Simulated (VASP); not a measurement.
# A series of single points on MoIr

System: MoIr (Pmma, 4 atoms in the cell).
Method: Kohn-Sham DFT of a periodic cell, PBE, VASP PAW PBE potentials, recommended, no spin polarisation (VASP 6.6.1).

The 7 runs differ only in the geometry, by an even scaling of the cell at fixed fractional positions. The structure derives from an entry of the Crystallography Open Database.

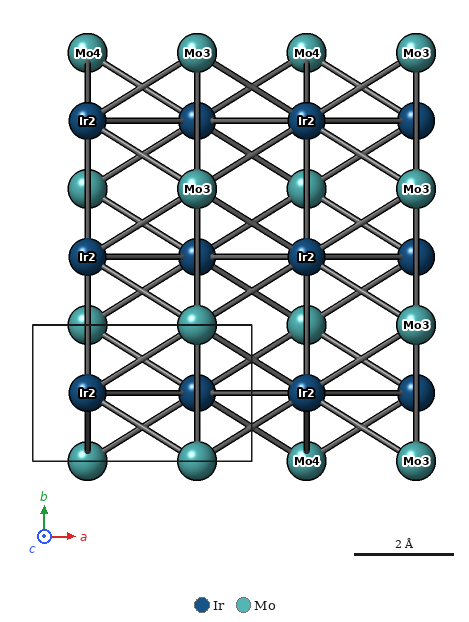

Figure 1. The structure of run 4 (ball-and-stick view of the cell of the calculation, repeated 2 × 3 × 1, along the c axis; atoms are numbered from 1 in the order of the input).

### INCAR of run 4
```
SYSTEM = MoIr
  PREC = Accurate
  ENCUT = 520
  EDIFF = 1E-7
  ISMEAR = -1
  SIGMA = 0.05
  LREAL = .False.
  LASPH = .True.
  NELM = 100
  ALGO = Normal
  ISIF = 2
  LWAVE = .False.
  LCHARG = .True.
  GGA = PE
  LELF = .True.
  LVHAR = .True.
  NBANDS = 31
```

### KPOINTS of run 4
```
Automatic mesh
0
Gamma
  6 10 6
  0 0 0
```

### POSCAR of run 4
```
MoIr
1.0
    4.4290000000      0.0000000000      0.0000000000
    0.0000000000      2.7520000000      0.0000000000
    0.0000000000      0.0000000000      4.8040000000
Ir Mo
2 2
Direct
    0.7500000000      0.5000000000      0.3330000000
    0.2500000000      0.5000000000      0.6670000000
    0.7500000000      0.0000000000      0.8330000000
    0.2500000000      0.0000000000      0.1670000000
```

Command:
```bash
cat potpaw_PBE.64/Ir/POTCAR potpaw_PBE.64/Mo_sv/POTCAR > POTCAR
mpirun -np 1 vasp_std > vasp.out
```

Run 2 has the same physical settings and fractional positions; its lattice vectors (Å) are:
```
   4.369141    0.000000    0.000000
   0.000000    2.714806    0.000000
   0.000000    0.000000    4.739073
```

### Results, with one run withheld

| run | volume per atom (Å³) | free energy per atom, from the lowest run given (meV) | pressure (GPa) |
| --- | --- | --- | --- |
| 1 | 13.760 | 113.86 | 32.28 |
| 2 | 14.053 | ? | ? |
| 3 | 14.346 | 28.49 | 14.92 |
| 4 | 14.639 | 7.90 | 7.59 |
| 5 | 14.931 | 0.00 | 1.03 |
| 6 | 15.224 | 3.45 | −4.84 |
| 7 | 15.517 | 17.03 | −10.09 |

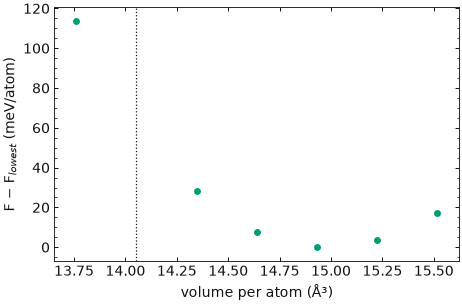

Figure 2. Free energy per atom of the runs given; the dotted line marks run 2.

Fit the runs given and predict run 2.

A cubic polynomial in V^(−2/3) (the Birch–Murnaghan form), fitted to the 6 runs given, misses them by at most 0.01 meV per atom. With x = V^(−2/3) − 0.16651 Å⁻², it reads F = 4.5928 + 4820.4 x + 1.2233e+06 x² + 2.3793e+06 x³ (meV per atom). At run 2 it gives 63.25 meV per atom, and the run itself gives 63.26. The slope of the fit gives a pressure −dF/dV of 23.18 GPa there, and the run prints 23.12 GPa. The two needn't agree exactly: the fit is approximate, and the printed stress carries an error of its own. The fit has its minimum at 14.984 Å³ per atom, where V d²F/dV² gives 311 GPa. Cell shape and fractional positions are held, so this is the stiffness under even scaling; the relaxed bulk modulus wasn't computed.

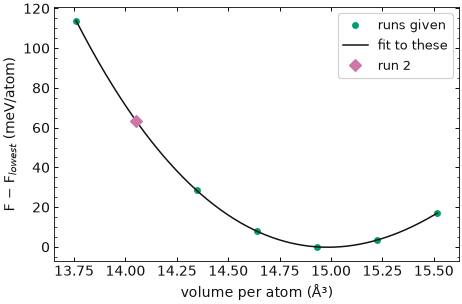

Figure 3. The fit and the withheld run.

### OSZICAR and lines of OUTCAR (run 2)
```
N       E                     dE             d eps       ncg     rms          rms(c)
DAV:   1     0.555420056449E+03    0.55542E+03   -0.25312E+04  5976   0.156E+03
DAV:   2    -0.162095054313E+02   -0.57163E+03   -0.54633E+03  6134   0.502E+02
DAV:   3    -0.423531505488E+02   -0.26144E+02   -0.23953E+02  7291   0.113E+02
DAV:   4    -0.430948196516E+02   -0.74167E+00   -0.73535E+00  6807   0.186E+01
DAV:   5    -0.431111164560E+02   -0.16297E-01   -0.16284E-01  7269   0.269E+00    0.323E+01
DAV:   6    -0.411198177023E+02    0.19913E+01   -0.44779E+00  7154   0.186E+01    0.116E+01
DAV:   7    -0.411520795870E+02   -0.32262E-01   -0.32602E+00  7777   0.135E+01    0.560E+00
DAV:   8    -0.406460620205E+02    0.50602E+00   -0.12810E+00  8044   0.100E+01    0.113E+00
DAV:   9    -0.406345237879E+02    0.11538E-01   -0.38218E-02  6796   0.149E+00    0.485E-01
DAV:  10    -0.406317186423E+02    0.28051E-02   -0.22858E-03  7665   0.363E-01    0.138E-01
DAV:  11    -0.406316452428E+02    0.73400E-04   -0.41800E-04  7581   0.151E-01    0.268E-02
DAV:  12    -0.406316527886E+02   -0.75458E-05   -0.24906E-05  6485   0.467E-02    0.109E-02
DAV:  13    -0.406316522510E+02    0.53761E-06   -0.35109E-06  8054   0.160E-02    0.484E-03
DAV:  14    -0.406316520459E+02    0.20516E-06   -0.23332E-07  5002   0.455E-03    0.125E-03
DAV:  15    -0.406316520406E+02    0.52141E-08   -0.26733E-08  3718   0.138E-03
   1 F= -.40631652E+02 E0= -.40616046E+02  d E =-.312130E-01
[... from OUTCAR:]
  free energy    TOTEN  =       -40.63165204 eV
  energy without entropy =      -40.60043899  energy(sigma->0) =      -40.61604552
 E-fermi :  11.9933     XC(G=0): -14.0125     alpha+bet :-19.0200
  free  energy   TOTEN  =       -40.6316520406 eV
  energy  without entropy=      -40.6004389947  energy(sigma->0) =      -40.61604552
```

Notes: Spin–orbit coupling is left out, which matters for Ir.

Wall-clock times with 4 atoms in the input: PBE equation of state (6 runs), 2.1 to 4.1 min each; PBE single point, 3.3 min. They ran on one MPI rank of AMD EPYC 7R43 (Zen 3). Each time covers all that its run computed. The hosts were shared with other jobs.
